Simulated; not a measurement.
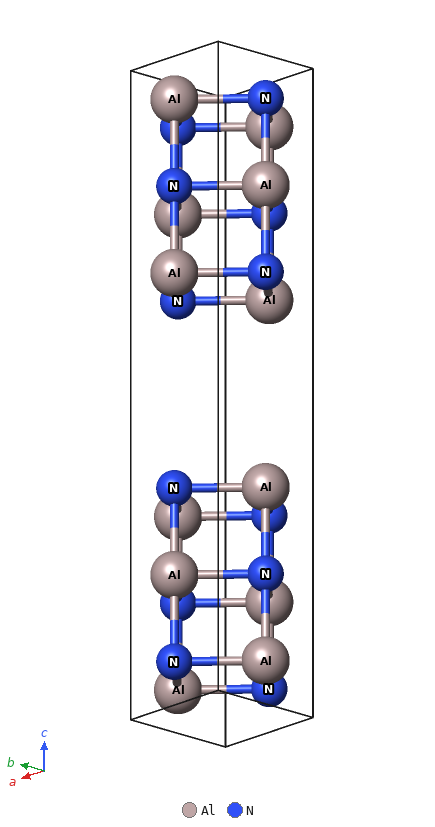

Structure drawing (ball-and-stick), viewed from a general direction. One conventional unit cell is outlined, and atoms on its boundary appear in each equivalent place.

AlN, space group P4/nmm (No. 129), a = 2.86 Å, b = 2.86 Å, c = 15.14 Å, α = 90.00°, β = 90.00°, γ = 90.00°.

Level of theory and settings: unnamed code, DFT PBEsol, scalar-relativistic, plane waves, PAW, plane-wave cutoff 420 eV, k-points about 0.27 Å⁻¹ apart, Gaussian smearing of 0.05 eV, no spin polarisation.

Does it come out as a metal, or with a gap?

Answer. A semiconductor at this level, with a gap of 2.51 eV on the k-mesh (the true edges may lie between mesh points, so the gap can be somewhat smaller).

What is the pressure at this volume?

Answer. The computed pressure is -4.9 GPa (stretched: it would shrink). The stress isn't hydrostatic: its largest component is 7.5 GPa in size.

Starting structure: a structure listed in the Materials Project. The crystal was then opened or pressed together across a cut. It was run through an electronic-structure code as a DFT input.

At this level of theory the cell isn't at rest (stretched, at -5 GPa and forces up to 0.9 eV/Å), so its distances can differ from those at equilibrium, the more so the softer the solid.

Timing: the PBEsol single point behind this (12 atoms in its input) took 5 s of wall time on 2 threads of Arm Neoverse V2, with a peak memory of 0.41 GiB. Command: `dft run input.yaml --threads 2 --pin off --max-ram 5120MiB --backend cpu --events-out ev --progress --plain --runs-dir out`. The host was shared, so the time is rough. The program was a development build.
